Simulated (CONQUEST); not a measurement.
**CuPd: 7 runs along one coordinate**

System: CuPd (Pm-3m, 2 atoms in the cell).
Method: Kohn-Sham DFT of a periodic cell, PBE, PseudoDojo NC PBE, no spin polarisation (CONQUEST 1.3).

The 7 runs differ only in the geometry, by an even scaling of the cell at fixed fractional positions. The structure derives from an entry of the Crystallography Open Database.

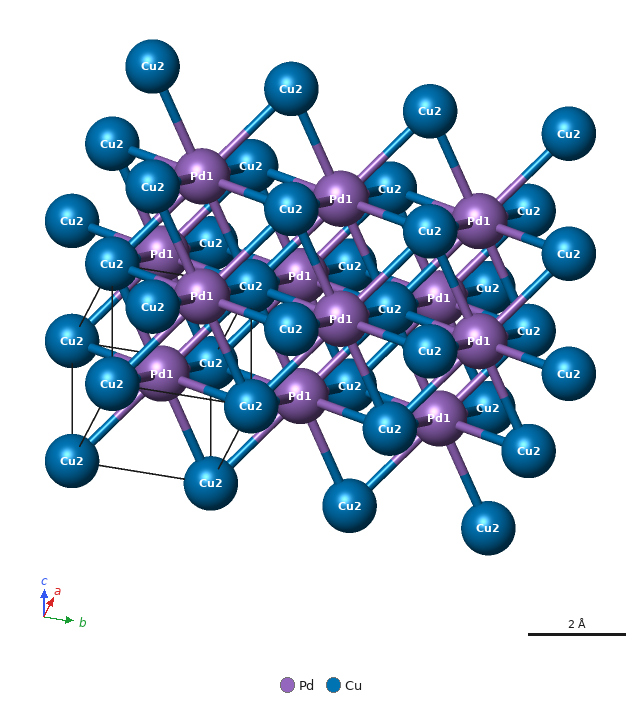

Figure 1. The structure of run 4 (ball-and-stick view of the cell of the calculation, repeated 2 × 3 × 2, seen at an oblique angle; atoms are numbered from 1 in the order of the input).

**Input of run 4**
```
IO.Title CuPd
IO.Coordinates coords.dat
IO.FractionalAtomicCoords T
IO.Iprint 2
IO.Iprint_init 1
General.NumberOfSpecies 2
General.PseudopotentialType hamann
AtomMove.TypeOfRun static
AtomMove.FullStress T
Grid.PointsAlongX 32
Grid.PointsAlongY 32
Grid.PointsAlongZ 32
DM.SolutionMethod diagon
Diag.MPMesh T
Diag.GammaCentred T
Diag.MPMeshX 9
Diag.MPMeshY 9
Diag.MPMeshZ 9
Diag.kT 0.00183747
minE.SCTolerance 1e-6
SC.MaxIters 100
IO.AtomChargeOutput T
%block ChemicalSpeciesLabel
1 106.420 Pd
2 63.550 Cu
%endblock
```

Command:
```bash
OMP_NUM_THREADS=1 Conquest
```

Lattice vectors (Å) and fractional positions of run 4:
```
   2.988000    0.000000    0.000000
   0.000000    2.988000    0.000000
   0.000000    0.000000    2.988000
Pd  0.500000  0.500000  0.500000
Cu  0.000000  0.000000  0.000000
```

Run 5 has the same physical settings and fractional positions; its lattice vectors (Å) are:
```
   3.007789    0.000000    0.000000
   0.000000    3.007789    0.000000
   0.000000    0.000000    3.007789
```

**Results, with one run withheld**

| run | volume per atom (Å³) | free energy per atom, from the lowest run given (meV) | pressure (GPa) |
| --- | --- | --- | --- |
| 1 | 12.538 | 66.62 | 19.02 |
| 2 | 12.805 | 39.61 | 13.59 |
| 3 | 13.072 | 20.46 | 9.52 |
| 4 | 13.339 | 7.63 | 5.53 |
| 5 | 13.605 | ? | ? |
| 6 | 13.872 | 0.00 | −0.26 |
| 7 | 14.139 | 3.46 | −3.66 |

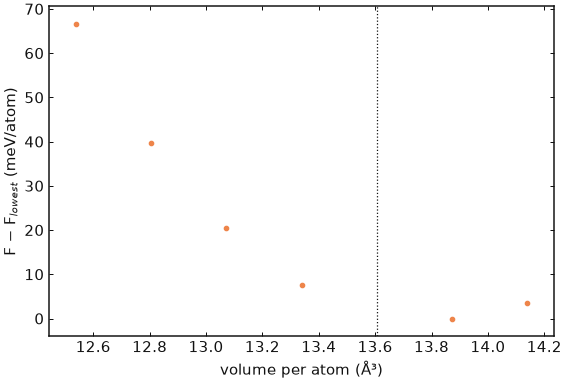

Figure 2. Free energy per atom of the runs given; the dotted line marks run 5.

Estimate the energy of run 5 from the others.

A cubic polynomial in V^(−2/3) (the Birch–Murnaghan form), fitted to the 6 runs given, misses them by at most 0.13 meV per atom. With x = V^(−2/3) − 0.17837 Å⁻², it reads F = 10.206 + 4571 x + 5.0795e+05 x² + 1.417e+06 x³ (meV per atom). At run 5 it gives 1.19 meV per atom, and the run itself gives 1.66. The slope of the fit gives a pressure −dF/dV of 2.29 GPa there, and the run prints 2.19 GPa. The two needn't agree exactly: the fit is approximate, and the printed stress carries an error of its own. The fit has its minimum at 13.804 Å³ per atom, where V d²F/dV² gives 152 GPa: the bulk modulus at this level, since symmetry fixes the shape and the positions.

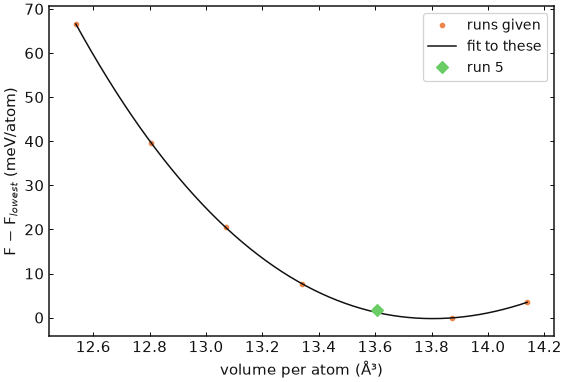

Figure 3. The fit and the withheld run.

**Some lines of the output (run 5)**
```
[...]
          DFT Total Energy                 :      -325.099668311880350 Ha
          Free Energy (E-TS)               :      -325.105411921178927 Ha
          DFT Total Energy                 :      -325.104238382615449 Ha
          Free Energy (E-TS)               :      -325.105282240560712 Ha
          DFT Total Energy                 :      -325.104736878854737 Ha
          Free Energy (E-TS)               :      -325.105263464982613 Ha
          DFT Total Energy                 :      -325.104753697790670 Ha
          Free Energy (E-TS)               :      -325.105262967862700 Ha
          DFT Total Energy                 :      -325.104757648609620 Ha
          Free Energy (E-TS)               :      -325.105262631085907 Ha
          DFT Total Energy                 :      -325.104757629609367 Ha
      | Free Energy as E-TS      =      -325.105262631085907 Ha
      |* DFT total energy        =      -325.104757629609367 Ha
    force: Average pressure:      2.19308371 GPa
```

Notes: With a small basis of atomic orbitals these values can differ much from converged plane-wave results.

Run times: 7 timed runs behind this (PBE equation of state) took 74 to 80 s of wall time each (median 75 s), on one thread of AMD EPYC 9B45 (Zen 5). The hosts were shared with other jobs.
